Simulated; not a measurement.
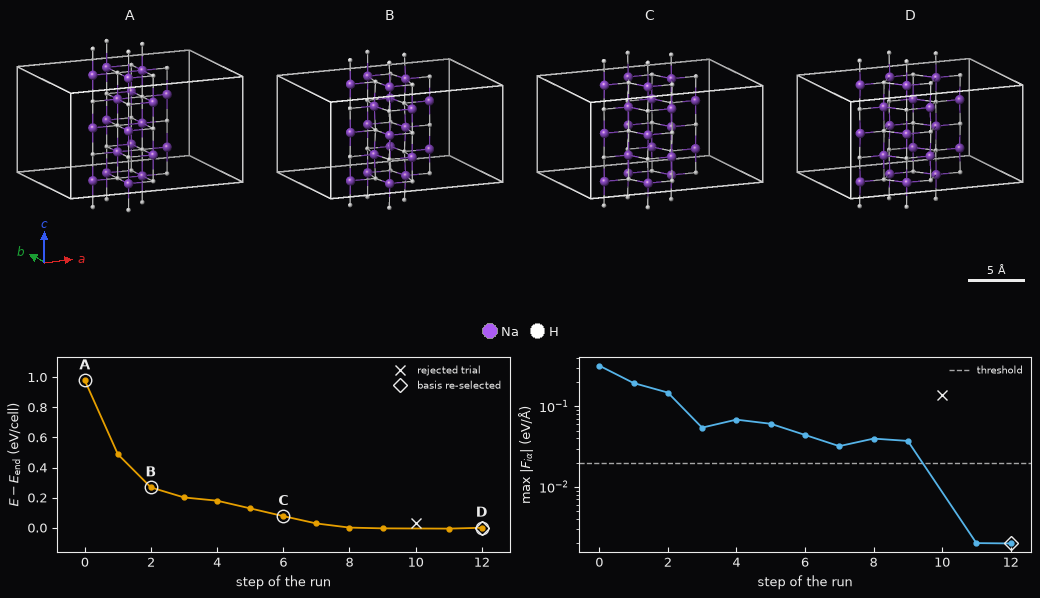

Frames of a relaxation of a wire of composition NaH, marked on the history of the run. Style: ball-and-stick. Shown: the 2 repeat of the cell, with the vacuum cut short, slightly off an axis.

Case: wire along [0 0 1], 16 atoms a period.

Computed with DFT PBE, scalar-relativistic, plane waves, PAW. (plane-wave cutoff 420 eV; k-point mesh 1 × 1 × 7; occupations gaussian; smearing width 0.05 eV; no spin polarisation; cell relaxed at fixed a, b, alpha, beta, gamma; force threshold 0.02 eV/Å; at most 45 steps)

What happens along the run?

Answer. Over 10 accepted moves (12 points after the start) the energy falls by 0.978 eV per cell of the calculation. The largest force component goes from 0.32 to 0.002 eV/Å. The line search rejected the trial step at point 10 of the run, counted from 0. The SCF was repeated once at an unchanged geometry on a basis and grid sized afresh for the cell, which shifted the energy by 5.8 meV per cell of the calculation at most. The largest moves relative to the structure's centre, 1.35 Å, are those of Na atoms. Largest moves by element: Na 1.35 Å, H 1.32 Å. Along the periodic axis the drawn cell goes c 9.664 → 8.881 Å (−8.1 %). Among the contacts that change: H–Na 2.416 → 5.086 Å, Na–Na 3.417 → 3.183 Å, H–Na 2.416 → 2.221 Å, Na–Na 3.417 → 3.243 Å. Among the angles between lasting bonds that change: Na–H–Na 180.0° → 107.4°, H–Na–H 180.0° → 109.4°, H–Na–H 90.0° → 127.3°. The run took 2.1 min on 4 threads of Intel(R) Xeon(R) Platinum 8259CL CPU @ 2.50GHz (Skylake/Cascade Lake), with other jobs on the host, peak memory 1.7 GiB. Energy changes below include the shifts from bases selected anew. From step 0 to 2: Na atoms move most (0.34 Å), energy −0.711 eV per cell of the calculation. From step 2 to 6: H atoms move most (0.67 Å), energy −0.191 eV per cell of the calculation. From step 6 to 12: Na and H atoms move most (0.45 Å), energy −77.2 meV per cell of the calculation.

| step | E − E(0), meV/atom | largest force component, eV/Å | note |
| --- | --- | --- | --- |
| 0 | 0.00 | 0.3221 |  |
| 1 | -30.66 | 0.1959 |  |
| 2 | -44.42 | 0.1490 |  |
| 3 | -48.58 | 0.0546 |  |
| 4 | -49.92 | 0.0686 |  |
| 5 | -53.11 | 0.0610 |  |
| 6 | -56.33 | 0.0443 |  |
| 7 | -59.37 | 0.0321 |  |
| 8 | -61.09 | 0.0398 |  |
| 9 | -61.40 | 0.0373 |  |
| 10 | -59.09 | 0.1406 | rejected |
| 11 | -61.52 | 0.0020 |  |
| 12 | -61.15 | 0.0020 | same geometry, new basis |
